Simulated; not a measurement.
## Ni8H2O: geometry relaxation (part 3 of 4)

Ni8H2O (slab, 11 atoms in the cell); DFT PBE+D3(BJ), scalar-relativistic, plane waves, PAW, spin-polarised; cutoff 420 eV, 7×13×1 k-mesh, Gaussian smearing of 0.1 eV, collinear spins. The structure derives from an entry of the Crystallography Open Database. The input holds or restrains some coordinates.

Geometry of the input (Å; fractional positions):
```
4.9189  0.0000  0.0000
-1.2297  2.1299  0.0000
0.0000  0.0000  25.4044
Ni 0.3333  0.3333  0.3346
Ni 0.8333  0.3333  0.3346
Ni 0.6667  0.6667  0.4136
Ni 0.1667  0.6667  0.4136
Ni 0.0000  0.0000  0.4927
Ni 0.5000  0.0000  0.4927
Ni 0.3333  0.3333  0.5717
Ni 0.8333  0.3333  0.5717
O  0.1667  0.6667  0.6355
H  -0.0307  0.5795  0.6505
H  0.2058  0.3531  0.6505
```

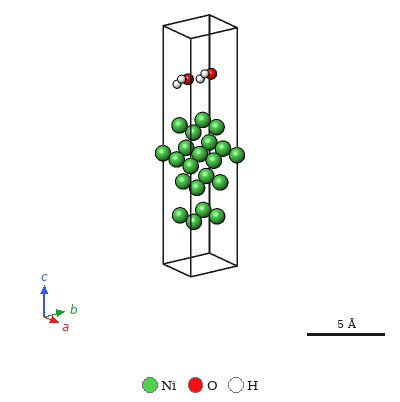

**Figure 1.** The geometry at step 8 of the log (ball-and-stick view of the 1 × 2 repeat of the cell, with the vacuum cut short, seen slightly off an axis).

### Output, continued
```
  k-point 2 ↑: bands = ["-100.4491", "-100.4342", "-100.4118", "-100.4046", "-100.2021", "-100.1239", "-100.1037", "-100.0476", "-60.9094", "-60.8963", "-60.8852", "-60.8326", "-60.8099", "-60.7998", "-60.7822", "-60.7698", "-60.7481", "-60.7387", "-60.7262", "-60.7057", "-60.6757", "-60.6522", "-60.5757", "-60.5503", "-60.5251", "-60.5103", "-60.5075", "-60.5011", "-60.4831", "-60.3494", "-60.3344", "-60.2361", "-18.5848", "-5.7883", "-4.7311", "-3.4148", "-2.0312", "-1.7420", "-1.3035", "-1.2402", "-1.0918", "-0.9821", "-0.6811", "-0.6563", "-0.3265", "-0.1216", "0.2469", "0.2807", "0.3942", "0.5602", "0.6060", "0.7489", "0.8443", "0.9139", "0.9296", "1.0135", "1.0589", "1.1465", "1.1863", "1.1991", "1.4103", "1.4653", "1.4972", "1.5903", "1.6770", "1.7723", "1.7977", "1.8779", "2.0389", "2.1566", "2.1818", "2.2659", "2.3628", "2.5283", "2.5372", "2.6673", "2.7121", "2.7191", "2.7873", "4.1033", "4.3700", "4.9625", "5.3223", "6.3195", "7.6666", "8.1228", "8.6864", "9.0969", "9.4322", "10.1988", "10.5189", "11.1005", "11.3213", "11.8912", "12.7520"]
  k-point 45 ↓: bands = ["-99.5651", "-99.5480", "-99.5428", "-99.5328", "-99.3084", "-99.2505", "-99.2460", "-99.2389", "-60.0358", "-60.0241", "-60.0156", "-59.9695", "-59.9452", "-59.9193", "-59.9114", "-59.9090", "-59.8990", "-59.8859", "-59.8833", "-59.8638", "-59.7922", "-59.7520", "-59.6934", "-59.6792", "-59.6738", "-59.6574", "-59.6521", "-59.6339", "-59.6284", "-59.5427", "-59.5344", "-59.5281", "-18.7610", "-5.9352", "-4.3873", "-3.0847", "-2.3295", "-1.7603", "-1.4388", "-1.1625", "-0.7537", "-0.5633", "-0.4808", "-0.0002", "0.2682", "0.5629", "0.7688", "0.8591", "0.9824", "1.0123", "1.1837", "1.3940", "1.4636", "1.5248", "1.5869", "1.6350", "1.7637", "1.7964", "1.8956", "1.9249", "1.9555", "2.0111", "2.1732", "2.2368", "2.3355", "2.3567", "2.4250", "2.5288", "2.7156", "2.7615", "2.8076", "2.9173", "3.0149", "3.1127", "3.1941", "3.2425", "3.3979", "3.4324", "3.4750", "3.5322", "3.5993", "4.4323", "4.9360", "6.0829", "6.8758", "8.0977", "8.8921", "9.2228", "9.5525", "10.0511", "10.4580", "11.0658", "11.5062", "11.7265", "12.0000"]
--- Relaxed structure (15 steps of the walk, 14 accepted, 0 SCFs on fresh bases) ---
  F+E_penalty+E_count = -47317.70995422 eV   max|allowed force component| = 8.553e-3 eV/Å
  atoms:
    - { symbol: Ni, position: [0.3333333333, 0.3333333333, 0.3345877742] }
    - { symbol: Ni, position: [0.8333333333000001, 0.3333333333, 0.3345877742] }
    - { symbol: Ni, position: [0.6666666667, 0.6666666667, 0.4136343992] }
    - { symbol: Ni, position: [0.1666666667, 0.6666666667, 0.4136343992] }
    - { symbol: Ni, position: [0.001987794272793772, 0.003175317143103727, 0.49230253585156214] }
    - { symbol: Ni, position: [0.49935238966400364, 0.00038418923385890116, 0.49280479361798196] }
    - { symbol: Ni, position: [0.33723218731891785, 0.33989740056803525, 0.5731411086830575] }
    - { symbol: Ni, position: [0.835017121067921, 0.33746235751590287, 0.5699151266544927] }
    - { symbol: O, position: [0.254749794049258, 1.2561953207751386, 0.6710771566839966] }
    - { symbol: H, position: [0.0456963067427863, 1.0312891967650868, 0.654549472652318] }
    - { symbol: H, position: [0.30258307065651524, 0.9146280387788356, 0.6795175527944507] }
--- Löwdin populations: 11 sites ---
  site symbol       q [e]    m [muB]
     0     Ni     17.8037     0.6879
     1     Ni     17.8065     0.6927
     2     Ni     17.7657     0.6809
     3     Ni     17.7647     0.7004
     4     Ni     17.7639     0.6723
     5     Ni     17.7584     0.6971
     6     Ni     17.7433     0.7055
     7     Ni     17.8561     0.6376
     8      O      6.6824     0.0084
     9      H      0.6628    -0.0070
    10      H      0.6038    -0.0007
  spilling = 0.011768 (of n_electrons = 152.000000)
```

### Trajectory as extended XYZ (Å, eV, eV/Å), 15 frames, from step=1 to step=15
```
11
Lattice="4.9189 0.0000 0.0000 -1.2297 2.1299 0.0000 0.0000 0.0000 25.4044" Properties=species:S:1:pos:R:3:forces:R:3 step=1 energy=-47315.99854
Ni    1.2297    0.7100    8.5000    0.0024   0.0004   0.0237
Ni    3.6892    0.7100    8.5000   -0.0164  -0.0104  -0.0035
Ni    2.4594    1.4200   10.5081    0.0075   0.0017  -0.0169
Ni    0.0000    1.4200   10.5081    0.0022  -0.0042   0.0243
Ni    0.0000    0.0000   12.5163   -0.0161  -0.0180  -0.2362
Ni    2.4594    0.0000   12.5163    0.0677   0.0385   0.2836
Ni    1.2297    0.7100   14.5244    1.0592   0.3649  -2.0701
Ni    3.6892    0.7100   14.5244   -0.7964  -0.5787  -1.1897
O     0.0000    1.4200   16.1444    0.3719   1.4644   1.6933
H    -0.8635    1.2343   16.5244   -1.9794  -0.8957   0.5511
H     0.5780    0.7521   16.5244    1.2970  -0.3629   0.9417
11
Lattice="4.9189 0.0000 0.0000 -1.2297 2.1299 0.0000 0.0000 0.0000 25.4044" Properties=species:S:1:pos:R:3:forces:R:3 step=2 energy=-47316.61196
Ni    1.2297    0.7100    8.5000    0.0008  -0.0010   0.0187
Ni    3.6892    0.7100    8.5000   -0.0124  -0.0073  -0.0027
Ni    2.4594    1.4200   10.5081   -0.0129  -0.0070  -0.0102
Ni    0.0000    1.4200   10.5081    0.0237   0.0086   0.0064
Ni    0.0021    0.0009   12.5061    0.0018  -0.0070  -0.1242
Ni    2.4599    0.0022   12.5222    0.0367   0.0168   0.1632
Ni    1.2283    0.7193   14.5300    0.6141   0.1490  -1.3093
Ni    3.6853    0.7028   14.5069   -0.4875  -0.3328  -0.8311
O    -0.0497    1.4368   16.2879   -0.5161   0.4816   2.2182
H    -0.9462    1.0936   16.5956    0.0549  -0.2444  -0.2531
H     0.6226    0.8383   16.6985    0.2967  -0.0566   0.1227
11
Lattice="4.9189 0.0000 0.0000 -1.2297 2.1299 0.0000 0.0000 0.0000 25.4044" Properties=species:S:1:pos:R:3:forces:R:3 step=3 energy=-47317.05627
Ni    1.2297    0.7100    8.5000   -0.0024  -0.0028   0.0020
Ni    3.6892    0.7100    8.5000   -0.0059  -0.0034  -0.0084
Ni    2.4594    1.4200   10.5081   -0.0194  -0.0142  -0.1225
Ni    0.0000    1.4200   10.5081    0.0456   0.0182  -0.1439
Ni    0.0067    0.0013   12.4793    0.0197   0.0133  -0.0399
Ni    2.4647    0.0031   12.5053   -0.0082  -0.0211  -0.0586
Ni    1.2436    0.7247   14.4795    0.1830  -0.0591  -0.4433
Ni    3.6844    0.6987   14.4521   -0.1491  -0.0786  -0.3318
O    -0.0753    1.4934   16.4722   -1.0404  -0.1958   1.6159
H    -0.9715    0.9934   16.6004    1.1401   0.4729  -0.3327
H     0.6340    0.8782   16.8129   -0.1630  -0.1293  -0.1390
11
Lattice="4.9189 0.0000 0.0000 -1.2297 2.1299 0.0000 0.0000 0.0000 25.4044" Properties=species:S:1:pos:R:3:forces:R:3 step=4 energy=-47317.29377
Ni    1.2297    0.7100    8.5000   -0.0035  -0.0037  -0.0088
Ni    3.6892    0.7100    8.5000   -0.0019  -0.0021  -0.0087
Ni    2.4594    1.4200   10.5081   -0.0159  -0.0209  -0.2089
Ni    0.0000    1.4200   10.5081    0.0451   0.0140  -0.2584
Ni    0.0082   -0.0004   12.4649    0.0200   0.0167  -0.0010
Ni    2.4658   -0.0011   12.4893   -0.0261  -0.0360  -0.1498
Ni    1.2524    0.7163   14.4479   -0.0216  -0.1428   0.0148
Ni    3.6811    0.6932   14.4200    0.0386   0.0364  -0.0594
O    -0.0931    1.5459   16.6590   -1.2470  -0.7735   0.7198
H    -0.9550    0.9684   16.5793    1.4129   0.9520  -0.0023
H     0.6206    0.8774   16.8837   -0.2004  -0.0401  -0.0389
11
Lattice="4.9189 0.0000 0.0000 -1.2297 2.1299 0.0000 0.0000 0.0000 25.4044" Properties=species:S:1:pos:R:3:forces:R:3 step=5 energy=-47317.44530
Ni    1.2297    0.7100    8.5000   -0.0031  -0.0039  -0.0100
Ni    3.6892    0.7100    8.5000   -0.0003  -0.0032  -0.0054
Ni    2.4594    1.4200   10.5081   -0.0071  -0.0291  -0.2112
Ni    0.0000    1.4200   10.5081    0.0369   0.0014  -0.2754
Ni    0.0098   -0.0040   12.4657    0.0100   0.0084   0.0312
Ni    2.4663   -0.0084   12.4852   -0.0249  -0.0228  -0.1051
Ni    1.2563    0.7006   14.4549   -0.0815  -0.1210   0.1480
Ni    3.6844    0.6875   14.4204    0.0874   0.0461  -0.0023
O    -0.1155    1.5761   16.8499   -1.1110  -0.8276   0.0497
H    -0.9307    1.0062   16.5862    1.1907   0.9403   0.3344
H     0.5860    0.8786   17.0185   -0.0970   0.0114   0.0457
11
Lattice="4.9189 0.0000 0.0000 -1.2297 2.1299 0.0000 0.0000 0.0000 25.4044" Properties=species:S:1:pos:R:3:forces:R:3 step=6 energy=-47317.55063
Ni    1.2297    0.7100    8.5000   -0.0022  -0.0037  -0.0057
Ni    3.6892    0.7100    8.5000   -0.0006  -0.0047  -0.0004
Ni    2.4594    1.4200   10.5081   -0.0008  -0.0354  -0.1522
Ni    0.0000    1.4200   10.5081    0.0278  -0.0117  -0.2218
Ni    0.0108   -0.0082   12.4761   -0.0010  -0.0012   0.0404
Ni    2.4654   -0.0154   12.4914   -0.0137  -0.0027  -0.0328
Ni    1.2553    0.6846   14.4848   -0.0690  -0.0686   0.1106
Ni    3.6903    0.6820   14.4377    0.0678   0.0212   0.0101
O    -0.1391    1.6100   17.0402   -0.8265  -0.5521  -0.2421
H    -0.9082    1.0802   16.6535    0.8057   0.6745   0.4100
H     0.5474    0.8987   17.1993    0.0126  -0.0156   0.0838
11
Lattice="4.9189 0.0000 0.0000 -1.2297 2.1299 0.0000 0.0000 0.0000 25.4044" Properties=species:S:1:pos:R:3:forces:R:3 step=7 energy=-47317.61326
Ni    1.2297    0.7100    8.5000   -0.0014  -0.0037   0.0005
Ni    3.6892    0.7100    8.5000   -0.0016  -0.0059   0.0048
Ni    2.4594    1.4200   10.5081    0.0007  -0.0397  -0.0647
Ni    0.0000    1.4200   10.5081    0.0191  -0.0228  -0.1326
Ni    0.0102   -0.0131   12.4916   -0.0078  -0.0066   0.0227
Ni    2.4630   -0.0214   12.5037    0.0008   0.0118   0.0172
Ni    1.2502    0.6692   14.5226   -0.0231  -0.0169   0.0142
Ni    3.6954    0.6750   14.4620    0.0207  -0.0063   0.0238
O    -0.1554    1.6750   17.2168   -0.3925  -0.1541  -0.1525
H    -0.8972    1.1821   16.7853    0.3277   0.2941   0.1893
H     0.5203    0.9574   17.3834    0.0573  -0.0498   0.0771
11
Lattice="4.9189 0.0000 0.0000 -1.2297 2.1299 0.0000 0.0000 0.0000 25.4044" Properties=species:S:1:pos:R:3:forces:R:3 step=8 energy=-47317.63870
Ni    1.2297    0.7100    8.5000   -0.0015  -0.0043   0.0034
Ni    3.6892    0.7100    8.5000   -0.0012  -0.0061   0.0065
Ni    2.4594    1.4200   10.5081    0.0033  -0.0437  -0.0306
Ni    0.0000    1.4200   10.5081    0.0207  -0.0282  -0.0939
Ni    0.0114   -0.0170   12.4977   -0.0072  -0.0076   0.0186
Ni    2.4647   -0.0246   12.5100    0.0023   0.0108   0.0033
Ni    1.2528    0.6595   14.5315   -0.0179  -0.0143   0.0412
Ni    3.7010    0.6661   14.4747    0.0098  -0.0029   0.0188
O    -0.2091    1.8459   17.2809   -0.1946  -0.0459  -0.0894
H    -0.9492    1.3641   16.8499    0.1591   0.1588   0.0694
H     0.4647    1.1248   17.4493    0.0274  -0.0167   0.0532
11
Lattice="4.9189 0.0000 0.0000 -1.2297 2.1299 0.0000 0.0000 0.0000 25.4044" Properties=species:S:1:pos:R:3:forces:R:3 step=9 energy=-47317.65853
Ni    1.2297    0.7100    8.5000   -0.0023  -0.0052   0.0083
Ni    3.6892    0.7100    8.5000   -0.0002  -0.0059   0.0103
Ni    2.4594    1.4200   10.5081    0.0034  -0.0455   0.0257
Ni    0.0000    1.4200   10.5081    0.0178  -0.0342  -0.0319
Ni    0.0106   -0.0213   12.5081    0.0018  -0.0025   0.0097
Ni    2.4646   -0.0274   12.5199   -0.0047   0.0040  -0.0095
Ni    1.2516    0.6495   14.5503    0.0009   0.0021   0.0250
Ni    3.7028    0.6569   14.4932   -0.0085  -0.0096  -0.0321
O    -0.2483    2.0046   17.3106   -0.0421   0.0285  -0.0803
H    -0.9525    1.5513   16.8012    0.0507   0.0552   0.0515
H     0.4112    1.2735   17.5033   -0.0168   0.0130   0.0235
11
Lattice="4.9189 0.0000 0.0000 -1.2297 2.1299 0.0000 0.0000 0.0000 25.4044" Properties=species:S:1:pos:R:3:forces:R:3 step=10 energy=-47317.67660
Ni    1.2297    0.7100    8.5000   -0.0028  -0.0062   0.0091
Ni    3.6892    0.7100    8.5000    0.0005  -0.0058   0.0099
Ni    2.4594    1.4200   10.5081    0.0038  -0.0461   0.0332
Ni    0.0000    1.4200   10.5081    0.0150  -0.0385  -0.0197
Ni    0.0103   -0.0242   12.5104    0.0048   0.0012   0.0072
Ni    2.4637   -0.0292   12.5210   -0.0069  -0.0001  -0.0044
Ni    1.2513    0.6436   14.5557   -0.0060   0.0051   0.0371
Ni    3.7021    0.6496   14.4954   -0.0043   0.0061  -0.0231
O    -0.2731    2.1960   17.2824   -0.0927  -0.0662  -0.0992
H    -0.9985    1.7326   16.8073    0.1469   0.1001   0.0732
H     0.3827    1.4622   17.4879   -0.0584   0.0505  -0.0231
11
Lattice="4.9189 0.0000 0.0000 -1.2297 2.1299 0.0000 0.0000 0.0000 25.4044" Properties=species:S:1:pos:R:3:forces:R:3 step=11 energy=-47317.69231
Ni    1.2297    0.7100    8.5000   -0.0038  -0.0071   0.0107
Ni    3.6892    0.7100    8.5000    0.0017  -0.0054   0.0103
Ni    2.4594    1.4200   10.5081    0.0026  -0.0414   0.0460
Ni    0.0000    1.4200   10.5081    0.0102  -0.0379  -0.0055
Ni    0.0094   -0.0231   12.5132    0.0034   0.0009   0.0023
Ni    2.4613   -0.0277   12.5230   -0.0052  -0.0019  -0.0005
Ni    1.2486    0.6454   14.5645    0.0004   0.0226   0.0165
Ni    3.6993    0.6503   14.4967   -0.0048   0.0123  -0.0244
O    -0.2958    2.3725   17.2326   -0.0288  -0.0795  -0.0783
H    -1.0106    1.9142   16.7353    0.0963   0.0638   0.0740
H     0.3487    1.6330   17.4577   -0.0721   0.0735  -0.0513
11
Lattice="4.9189 0.0000 0.0000 -1.2297 2.1299 0.0000 0.0000 0.0000 25.4044" Properties=species:S:1:pos:R:3:forces:R:3 step=12 energy=-47317.70430
Ni    1.2297    0.7100    8.5000   -0.0047  -0.0076   0.0108
Ni    3.6892    0.7100    8.5000    0.0030  -0.0045   0.0102
Ni    2.4594    1.4200   10.5081    0.0010  -0.0300   0.0452
Ni    0.0000    1.4200   10.5081    0.0060  -0.0293  -0.0051
Ni    0.0085   -0.0164   12.5134   -0.0012  -0.0030  -0.0027
Ni    2.4589   -0.0210   12.5228   -0.0010  -0.0022   0.0080
Ni    1.2460    0.6600   14.5686   -0.0029   0.0382   0.0030
Ni    3.6965    0.6628   14.4933   -0.0062   0.0166  -0.0257
O    -0.3099    2.5449   17.1466   -0.0099  -0.1072  -0.0271
H    -1.0488    2.0718   16.6989    0.0652   0.0550   0.0288
H     0.3354    1.8076   17.3746   -0.0493   0.0740  -0.0452
11
Lattice="4.9189 0.0000 0.0000 -1.2297 2.1299 0.0000 0.0000 0.0000 25.4044" Properties=species:S:1:pos:R:3:forces:R:3 step=13 energy=-47317.70770
Ni    1.2297    0.7100    8.5000   -0.0063  -0.0077   0.0096
Ni    3.6892    0.7100    8.5000    0.0048  -0.0027   0.0090
Ni    2.4594    1.4200   10.5081   -0.0045  -0.0074   0.0270
Ni    0.0000    1.4200   10.5081   -0.0004  -0.0087  -0.0226
Ni    0.0059   -0.0014   12.5102   -0.0043  -0.0056  -0.0069
Ni    2.4539   -0.0062   12.5202    0.0035  -0.0081   0.0128
Ni    1.2395    0.6942   14.5689    0.0049   0.0507  -0.0466
Ni    3.6894    0.6928   14.4817    0.0027   0.0172  -0.0044
O    -0.2991    2.6981   17.0349    0.0161  -0.1070   0.0213
H    -1.0459    2.2163   16.6060   -0.0168   0.0263   0.0167
H     0.3439    1.9626   17.2682    0.0004   0.0529  -0.0160
11
Lattice="4.9189 0.0000 0.0000 -1.2297 2.1299 0.0000 0.0000 0.0000 25.4044" Properties=species:S:1:pos:R:3:forces:R:3 step=14 energy=-47317.69743 accepted=F
Ni    1.2297    0.7100    8.5000   -0.0043  -0.0021   0.0097
Ni    3.6892    0.7100    8.5000    0.0032   0.0049   0.0104
Ni    2.4594    1.4200   10.5081   -0.0111   0.0195   0.0308
Ni    0.0000    1.4200   10.5081    0.0096   0.0293  -0.0221
Ni    0.0054    0.0213   12.5074    0.0101   0.0326   0.0022
Ni    2.4570    0.0194   12.5245   -0.0013   0.0084  -0.0466
Ni    1.2401    0.7923   14.5547    0.0256  -0.1166   0.0591
Ni    3.7015    0.7669   14.4900   -0.0542  -0.0036  -0.1093
O    -0.3144    2.6444   17.0131    0.1097   0.2902  -0.0016
H    -1.0674    2.1911   16.5730   -0.0472  -0.1647  -0.0077
H     0.3720    1.9322   17.1650   -0.0398  -0.0978   0.0743
11
Lattice="4.9189 0.0000 0.0000 -1.2297 2.1299 0.0000 0.0000 0.0000 25.4044" Properties=species:S:1:pos:R:3:forces:R:3 step=15 energy=-47317.70995
Ni    1.2297    0.7100    8.5000   -0.0055  -0.0056   0.0089
Ni    3.6892    0.7100    8.5000    0.0038  -0.0007   0.0084
Ni    2.4594    1.4200   10.5081   -0.0057  -0.0012   0.0174
Ni    0.0000    1.4200   10.5081    0.0037   0.0049  -0.0385
Ni    0.0059    0.0068   12.5066    0.0016   0.0019  -0.0039
Ni    2.4558    0.0008   12.5194   -0.0013   0.0011  -0.0056
Ni    1.2408    0.7240   14.5603    0.0006   0.0011   0.0051
Ni    3.6924    0.7188   14.4783   -0.0007   0.0038   0.0046
O    -0.2917    2.6756   17.0483   -0.0075   0.0027  -0.0055
H    -1.0434    2.1966   16.6284    0.0056   0.0005   0.0068
H     0.3636    1.9481   17.2627    0.0054  -0.0086   0.0023
```

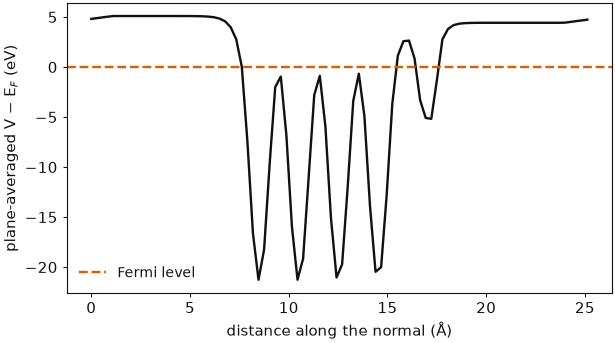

**Figure 2.** Plane average of the electrostatic potential energy of an electron across the cell, from the Fermi level. The vacuum level lies 4.43 eV above the Fermi level on the upper side and 5.11 eV on the lower.

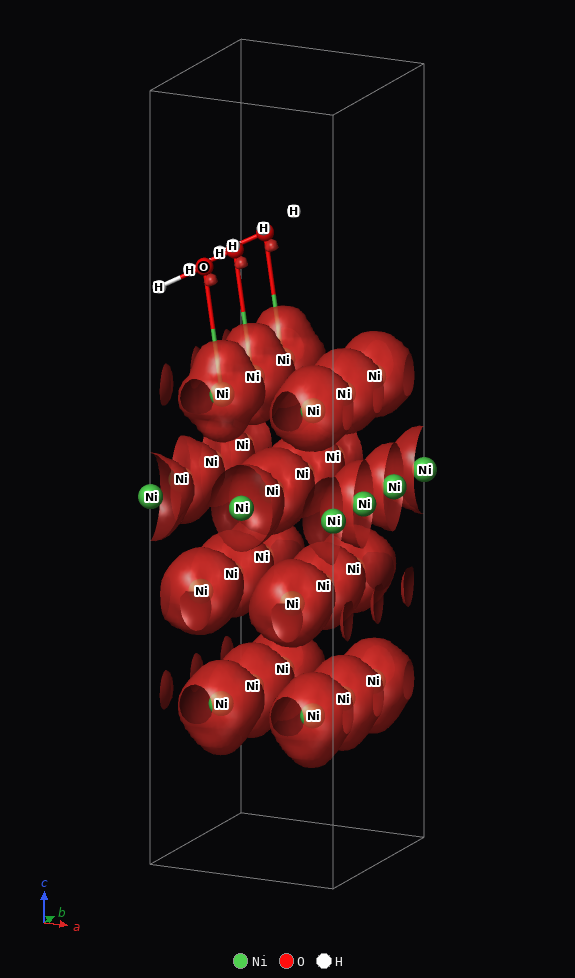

**Figure 3.** Isosurfaces of the spin density at +0.03 (red) and −0.03 e/Å³ (blue), seen slightly off an axis. Sticks mark near contacts. The cell of the calculation (11 atoms) carries 5.2 μB net. Only one sign reaches the isovalue. The plotted fields are those of the smooth pseudo-waves, so they aren't physical inside the PAW spheres.

The PBE+D3(BJ) relaxation behind this (11 atoms in its input) took 26 min (wall time) on 8 threads of Arm Neoverse N1, with a peak memory of 2.5 GiB. The command was `dft run input.yaml --threads 8 --pin off --max-ram 22528MiB --backend cpu --events-out ev --progress --plain --runs-dir out`. The host was shared with other jobs. The program was a development build.
